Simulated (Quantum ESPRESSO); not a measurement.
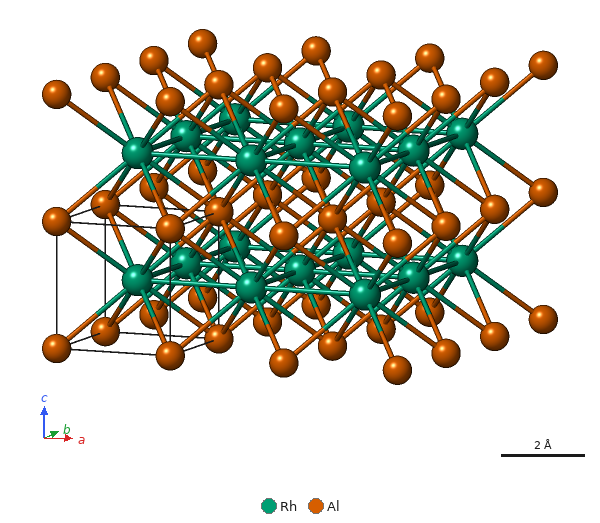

The starting structure (ball-and-stick view of the cell of the calculation, repeated 3 × 3 × 2, seen slightly off an axis). An atom can appear more than once, as a periodic image.

Run report: AlRh, geometry relaxation (part 1 of 2)

System: AlRh (P4/mmm, 2 atoms in the cell).
Method: Kohn-Sham DFT of a periodic cell, PBEsol, GBRV 1.5 PBEsol, no spin polarisation (Quantum ESPRESSO 7.5).

The structure derives from a Materials Project entry.

**Input**
```
&CONTROL
  calculation = 'relax'
  prefix = 'pwscf'
  outdir = './tmp'
  pseudo_dir = './pseudo'
  tprnfor = .true.
  tstress = .true.
  disk_io = 'low'
  nstep = 40
  forc_conv_thr = 0.0004
  etot_conv_thr = 1d-05
/
&SYSTEM
  ibrav = 0
  A = 2.97732247
  nat = 2
  ntyp = 2
  ecutwfc = 45
  ecutrho = 360
  nbnd = 15
  occupations = 'smearing'
  smearing = 'fd'
  degauss = 0.00367493
/
&ELECTRONS
  conv_thr = 4d-10
  electron_maxstep = 120
  mixing_beta = 0.5
/
&IONS
  ion_dynamics = 'bfgs'
/
ATOMIC_SPECIES
Rh   102.9055 rh_pbesol_v1.4.uspp.F.UPF
Al    26.9815 al_pbesol_v1.uspp.F.UPF
CELL_PARAMETERS alat
   1.0000000000    0.0000000000    0.0000000000
   0.0000000000    1.0000000000    0.0000000000
   0.0000000000    0.0000000000    1.0400000000
ATOMIC_POSITIONS alat
Rh     0.5000000000    0.5000000000    0.5200000000
Al     0.0000000000    0.0000000000    0.0000000000
K_POINTS automatic
9 9 9 0 0 0
```

Run as:
```bash
OMP_NUM_THREADS=1 mpirun -n 2 pw.x -nk 2 -in pw.in > pw.out
```

**Output**
```
This program is part of the open-source Quantum ESPRESSO suite
     for quantum simulation of materials; please cite
         "P. Giannozzi et al., J. Phys.:Condens. Matter 21 395502 (2009);
         "P. Giannozzi et al., J. Phys.:Condens. Matter 29 465901 (2017);
         "P. Giannozzi et al., J. Chem. Phys. 152 154105 (2020);
          URL
     in publications or presentations arising from this work. More details at

     Message from routine setup:
     using ibrav=0 with symmetry is DISCOURAGED, use correct ibrav instead

     K-points division:     npool     =       2
     Subspace diagonalization in iterative solution of the eigenvalue problem:
     a serial algorithm will be used

     G-vector sticks info
     --------------------
     sticks:   dense  smooth     PW     G-vecs:    dense   smooth      PW
     Sum         889     441    145                21291     7513    1343

     Using Slab Decomposition

     bravais-lattice index     =            0
     lattice parameter (alat)  =       5.6263  a.u.
     unit-cell volume          =     185.2284 (a.u.)^3
     number of atoms/cell      =            2
     number of atomic types    =            2
     number of electrons       =        18.00
     number of Kohn-Sham states=           15
     kinetic-energy cutoff     =      45.0000  Ry
     charge density cutoff     =     360.0000  Ry
     scf convergence threshold =      4.0E-10
     mixing beta               =       0.5000
     number of iterations used =            8  plain     mixing
     energy convergence thresh.=      1.0E-05
     force convergence thresh. =      4.0E-04
     Exchange-correlation= SLA  PW   PSX  PSC
                           (   1   4  10   8   0   0   0)
     nstep                     =           40

     celldm(1)=   5.626324  celldm(2)=   0.000000  celldm(3)=   0.000000
     celldm(4)=   0.000000  celldm(5)=   0.000000  celldm(6)=   0.000000

     crystal axes: (cart. coord. in units of alat)
               a(1) = (   1.000000   0.000000   0.000000 )
               a(2) = (   0.000000   1.000000   0.000000 )
               a(3) = (   0.000000   0.000000   1.040000 )

     reciprocal axes: (cart. coord. in units 2 pi/alat)
               b(1) = (  1.000000  0.000000  0.000000 )
               b(2) = (  0.000000  1.000000  0.000000 )
               b(3) = (  0.000000  0.000000  0.961538 )

     PseudoPot. # 1 for Rh read from file:
     rh_pbesol_v1.4.uspp.F.UPF
     Pseudo is Ultrasoft + core correction, Zval = 15.0
     Generated by new atomic code, or converted to UPF format
     Using radial grid of  969 points,  7 beta functions with:
                l(1) =   0
                l(2) =   0
                l(3) =   1
                l(4) =   1
                l(5) =   2
                l(6) =   2
                l(7) =   2
     Q(r) pseudized with  8 coefficients,  rinner =    1.200   1.200   1.200
                                                       1.200   1.200

     PseudoPot. # 2 for Al read from file:
     al_pbesol_v1.uspp.F.UPF
     Pseudo is Ultrasoft + core correction, Zval =  3.0
     Generated by new atomic code, or converted to UPF format
     Using radial grid of  893 points,  3 beta functions with:
                l(1) =   0
                l(2) =   1
                l(3) =   2
     Q(r) pseudized with  8 coefficients,  rinner =    0.900   0.900   0.900
                                                       0.900   0.900

     atomic species   valence    mass     pseudopotential
     Rh               15.00   102.90550     Rh( 1.00)
     Al                3.00    26.98150     Al( 1.00)

     16 Sym. Ops., with inversion, found

   Cartesian axes

     site n.     atom                  positions (alat units)
         1        Rh     tau(   1) = (   0.5000000   0.5000000   0.5200000  )
         2        Al     tau(   2) = (   0.0000000   0.0000000   0.0000000  )

     number of k points=    75  Fermi-Dirac smearing, width (Ry)=  0.0037
                       cart. coord. in units 2pi/alat
        k(    1) = (   0.0000000   0.0000000   0.0000000), wk =   0.0027435
        k(    2) = (   0.0000000   0.0000000   0.1068376), wk =   0.0054870
        k(    3) = (   0.0000000   0.0000000   0.2136752), wk =   0.0054870
        k(    4) = (   0.0000000   0.0000000   0.3205128), wk =   0.0054870
        k(    5) = (   0.0000000   0.0000000   0.4273504), wk =   0.0054870
        k(    6) = (   0.0000000   0.1111111   0.0000000), wk =   0.0109739
        k(    7) = (   0.0000000   0.1111111   0.1068376), wk =   0.0219479
        k(    8) = (   0.0000000   0.1111111   0.2136752), wk =   0.0219479
        k(    9) = (   0.0000000   0.1111111   0.3205128), wk =   0.0219479
        k(   10) = (   0.0000000   0.1111111   0.4273504), wk =   0.0219479
        k(   11) = (   0.0000000   0.2222222   0.0000000), wk =   0.0109739
        k(   12) = (   0.0000000   0.2222222   0.1068376), wk =   0.0219479
        k(   13) = (   0.0000000   0.2222222   0.2136752), wk =   0.0219479
        k(   14) = (   0.0000000   0.2222222   0.3205128), wk =   0.0219479
        k(   15) = (   0.0000000   0.2222222   0.4273504), wk =   0.0219479
        k(   16) = (   0.0000000   0.3333333   0.0000000), wk =   0.0109739
        k(   17) = (   0.0000000   0.3333333   0.1068376), wk =   0.0219479
        k(   18) = (   0.0000000   0.3333333   0.2136752), wk =   0.0219479
        k(   19) = (   0.0000000   0.3333333   0.3205128), wk =   0.0219479
        k(   20) = (   0.0000000   0.3333333   0.4273504), wk =   0.0219479
        k(   21) = (   0.0000000   0.4444444   0.0000000), wk =   0.0109739
        k(   22) = (   0.0000000   0.4444444   0.1068376), wk =   0.0219479
        k(   23) = (   0.0000000   0.4444444   0.2136752), wk =   0.0219479
        k(   24) = (   0.0000000   0.4444444   0.3205128), wk =   0.0219479
        k(   25) = (   0.0000000   0.4444444   0.4273504), wk =   0.0219479
        k(   26) = (   0.1111111   0.1111111   0.0000000), wk =   0.0109739
        k(   27) = (   0.1111111   0.1111111   0.1068376), wk =   0.0219479
        k(   28) = (   0.1111111   0.1111111   0.2136752), wk =   0.0219479
        k(   29) = (   0.1111111   0.1111111   0.3205128), wk =   0.0219479
        k(   30) = (   0.1111111   0.1111111   0.4273504), wk =   0.0219479
        k(   31) = (   0.1111111   0.2222222   0.0000000), wk =   0.0219479
        k(   32) = (   0.1111111   0.2222222   0.1068376), wk =   0.0438957
        k(   33) = (   0.1111111   0.2222222   0.2136752), wk =   0.0438957
        k(   34) = (   0.1111111   0.2222222   0.3205128), wk =   0.0438957
        k(   35) = (   0.1111111   0.2222222   0.4273504), wk =   0.0438957
        k(   36) = (   0.1111111   0.3333333   0.0000000), wk =   0.0219479
        k(   37) = (   0.1111111   0.3333333   0.1068376), wk =   0.0438957
        k(   38) = (   0.1111111   0.3333333   0.2136752), wk =   0.0438957
        k(   39) = (   0.1111111   0.3333333   0.3205128), wk =   0.0438957
        k(   40) = (   0.1111111   0.3333333   0.4273504), wk =   0.0438957
        k(   41) = (   0.1111111   0.4444444   0.0000000), wk =   0.0219479
        k(   42) = (   0.1111111   0.4444444   0.1068376), wk =   0.0438957
        k(   43) = (   0.1111111   0.4444444   0.2136752), wk =   0.0438957
        k(   44) = (   0.1111111   0.4444444   0.3205128), wk =   0.0438957
        k(   45) = (   0.1111111   0.4444444   0.4273504), wk =   0.0438957
        k(   46) = (   0.2222222   0.2222222   0.0000000), wk =   0.0109739
        k(   47) = (   0.2222222   0.2222222   0.1068376), wk =   0.0219479
        k(   48) = (   0.2222222   0.2222222   0.2136752), wk =   0.0219479
        k(   49) = (   0.2222222   0.2222222   0.3205128), wk =   0.0219479
        k(   50) = (   0.2222222   0.2222222   0.4273504), wk =   0.0219479
        k(   51) = (   0.2222222   0.3333333   0.0000000), wk =   0.0219479
        k(   52) = (   0.2222222   0.3333333   0.1068376), wk =   0.0438957
        k(   53) = (   0.2222222   0.3333333   0.2136752), wk =   0.0438957
        k(   54) = (   0.2222222   0.3333333   0.3205128), wk =   0.0438957
        k(   55) = (   0.2222222   0.3333333   0.4273504), wk =   0.0438957
        k(   56) = (   0.2222222   0.4444444   0.0000000), wk =   0.0219479
        k(   57) = (   0.2222222   0.4444444   0.1068376), wk =   0.0438957
        k(   58) = (   0.2222222   0.4444444   0.2136752), wk =   0.0438957
        k(   59) = (   0.2222222   0.4444444   0.3205128), wk =   0.0438957
        k(   60) = (   0.2222222   0.4444444   0.4273504), wk =   0.0438957
        k(   61) = (   0.3333333   0.3333333   0.0000000), wk =   0.0109739
        k(   62) = (   0.3333333   0.3333333   0.1068376), wk =   0.0219479
        k(   63) = (   0.3333333   0.3333333   0.2136752), wk =   0.0219479
        k(   64) = (   0.3333333   0.3333333   0.3205128), wk =   0.0219479
        k(   65) = (   0.3333333   0.3333333   0.4273504), wk =   0.0219479
        k(   66) = (   0.3333333   0.4444444   0.0000000), wk =   0.0219479
        k(   67) = (   0.3333333   0.4444444   0.1068376), wk =   0.0438957
        k(   68) = (   0.3333333   0.4444444   0.2136752), wk =   0.0438957
        k(   69) = (   0.3333333   0.4444444   0.3205128), wk =   0.0438957
        k(   70) = (   0.3333333   0.4444444   0.4273504), wk =   0.0438957
        k(   71) = (   0.4444444   0.4444444   0.0000000), wk =   0.0109739
        k(   72) = (   0.4444444   0.4444444   0.1068376), wk =   0.0219479
        k(   73) = (   0.4444444   0.4444444   0.2136752), wk =   0.0219479
        k(   74) = (   0.4444444   0.4444444   0.3205128), wk =   0.0219479
        k(   75) = (   0.4444444   0.4444444   0.4273504), wk =   0.0219479

     Dense  grid:    21291 G-vectors     FFT dimensions: (  36,  36,  36)

     Smooth grid:     7513 G-vectors     FFT dimensions: (  25,  25,  25)

     Initial potential from superposition of free atoms

     starting charge      17.4976, renormalised to      18.0000

     negative rho (up, down):  5.424E-02 0.000E+00
     Starting wfcs are   16 randomized atomic wfcs

     Self-consistent Calculation

     iteration #  1     ecut=    45.00 Ry     beta= 0.50
     Davidson diagonalization with overlap
     ethr =  1.00E-02,  avg # of iterations =  4.9

     negative rho (up, down):  5.671E-02 0.000E+00

     total energy              =    -177.51592635 Ry
     estimated scf accuracy    <       1.04169346 Ry

     iteration #  2     ecut=    45.00 Ry     beta= 0.50
     Davidson diagonalization with overlap
     ethr =  5.79E-03,  avg # of iterations =  2.0

     negative rho (up, down):  5.549E-02 0.000E+00

     total energy              =    -177.79163787 Ry
     estimated scf accuracy    <       1.22036690 Ry

     iteration #  3     ecut=    45.00 Ry     beta= 0.50
     Davidson diagonalization with overlap
     ethr =  5.79E-03,  avg # of iterations =  1.3

     negative rho (up, down):  5.505E-02 0.000E+00

     total energy              =    -177.97944791 Ry
     estimated scf accuracy    <       0.00469471 Ry

     iteration #  4     ecut=    45.00 Ry     beta= 0.50
     Davidson diagonalization with overlap
     ethr =  2.61E-05,  avg # of iterations =  3.7

     negative rho (up, down):  5.524E-02 0.000E+00

     total energy              =    -177.98141899 Ry
     estimated scf accuracy    <       0.00239042 Ry

     iteration #  5     ecut=    45.00 Ry     beta= 0.50
     Davidson diagonalization with overlap
     ethr =  1.33E-05,  avg # of iterations =  1.1

     negative rho (up, down):  5.537E-02 0.000E+00

     total energy              =    -177.98153189 Ry
     estimated scf accuracy    <       0.00017621 Ry

     iteration #  6     ecut=    45.00 Ry     beta= 0.50
     Davidson diagonalization with overlap
     ethr =  9.79E-07,  avg # of iterations =  2.2

     negative rho (up, down):  5.538E-02 0.000E+00

     total energy              =    -177.98155763 Ry
     estimated scf accuracy    <       0.00000047 Ry

     iteration #  7     ecut=    45.00 Ry     beta= 0.50
     Davidson diagonalization with overlap
     ethr =  2.62E-09,  avg # of iterations =  3.1

     negative rho (up, down):  5.539E-02 0.000E+00

     total energy              =    -177.98155784 Ry
     estimated scf accuracy    <       0.00000012 Ry

     iteration #  8     ecut=    45.00 Ry     beta= 0.50
     Davidson diagonalization with overlap
     ethr =  6.64E-10,  avg # of iterations =  2.0

     negative rho (up, down):  5.539E-02 0.000E+00

     total energy              =    -177.98155785 Ry
     estimated scf accuracy    <          7.5E-09 Ry

     iteration #  9     ecut=    45.00 Ry     beta= 0.50
     Davidson diagonalization with overlap
     ethr =  4.16E-11,  avg # of iterations =  2.0

     negative rho (up, down):  5.539E-02 0.000E+00

     total energy              =    -177.98155785 Ry
     estimated scf accuracy    <          1.7E-09 Ry

     iteration # 10     ecut=    45.00 Ry     beta= 0.50
     Davidson diagonalization with overlap
     ethr =  9.42E-12,  avg # of iterations =  1.8

     negative rho (up, down):  5.539E-02 0.000E+00

     End of self-consistent calculation

          k = 0.0000 0.0000 0.0000 (   941 PWs)   bands (ev):

   -30.9641 -30.9142 -30.9142   5.0492  10.9349  10.9454  13.9678  13.9678
    14.1871  19.7877  20.9673  20.9673  25.0274  25.0595  28.6345

          k = 0.0000 0.0000 0.1068 (   945 PWs)   bands (ev):

   -30.9756 -30.9133 -30.9133   5.2653  10.9714  11.0048  13.7876  13.7876
    14.2046  18.7762  21.3430  21.3430  24.7147  25.9296  29.1754

          k = 0.0000 0.0000 0.2137 (   941 PWs)   bands (ev):

   -31.0047 -30.9109 -30.9109   5.8949  10.9500  11.1615  13.3828  13.3828
    14.2493  17.1054  22.3343  22.3343  23.9097  26.9640  31.1179

          k = 0.0000 0.0000 0.3205 (   928 PWs)   bands (ev):

   -31.0376 -30.9082 -30.9082   6.8826  10.5054  11.3518  12.9864  12.9864
    14.3008  15.9486  23.0791  23.7082  23.7082  27.4545  29.1613

          k = 0.0000 0.0000 0.4274 (   924 PWs)   bands (ev):

   -31.0590 -30.9065 -30.9065   8.1291   9.4543  11.4840  12.7542  12.7542
    14.3349  15.5389  22.5707  25.2847  25.2847  27.2429  27.2430

          k = 0.0000 0.1111 0.0000 (   948 PWs)   bands (ev):

   -30.9626 -30.9316 -30.9128   5.2808  11.0101  11.0258  13.7121  13.9713
    13.9920  19.7160  20.2287  21.3640  24.7136  25.8643  29.5481

          k = 0.0000 0.1111 0.1068 (   945 PWs)   bands (ev):

   -30.9741 -30.9306 -30.9118   5.4930  11.0500  11.0913  13.5112  13.8048
    14.0047  19.1442  20.0628  21.7296  25.0505  26.3379  29.9504

          k = 0.0000 0.1111 0.2137 (   948 PWs)   bands (ev):

   -31.0030 -30.9281 -30.9095   6.1098  11.0398  11.2532  13.1013  13.4120
    14.0550  17.4139  20.8676  22.6965  24.5459  27.7042  29.9972

          k = 0.0000 0.1111 0.3205 (   934 PWs)   bands (ev):

   -31.0358 -30.9252 -30.9068   7.0718  10.5824  11.4525  12.8258  13.0239
    14.1134  16.1199  21.7936  24.0269  24.0362  27.8947  28.6854

          k = 0.0000 0.1111 0.4274 (   934 PWs)   bands (ev):

   -31.0571 -30.9234 -30.9050   8.2728   9.5570  11.6008  12.7176  12.7954
    14.1522  15.5606  22.2672  24.2897  25.5965  26.2241  27.3255

          k = 0.0000 0.2222 0.0000 (   942 PWs)   bands (ev):

   -30.9752 -30.9587 -30.9091   5.9535  11.1244  11.2044  13.1663  13.4930
    14.0543  17.7973  21.3360  22.3915  23.9261  26.6733  30.8242

          k = 0.0000 0.2222 0.1068 (   944 PWs)   bands (ev):

   -30.9742 -30.9699 -30.9081   6.1529  11.1681  11.2835  12.9608  13.5109
    13.8996  18.0356  20.1537  22.7327  24.4977  27.3543  29.8236

          k = 0.0000 0.2222 0.2137 (   939 PWs)   bands (ev):

   -30.9987 -30.9713 -30.9058   6.7241  11.1248  11.5245  12.6061  13.4521
    13.6507  17.8097  19.2446  23.6223  24.4225  28.2613  29.1512

          k = 0.0000 0.2222 0.3205 (   934 PWs)   bands (ev):
```

Run time: the PBEsol relaxation behind this (2 atoms in its input) took 5.9 s on 2 MPI ranks of Intel Xeon 6975P-C (Granite Rapids). The host was shared with other jobs, which can slow a run.
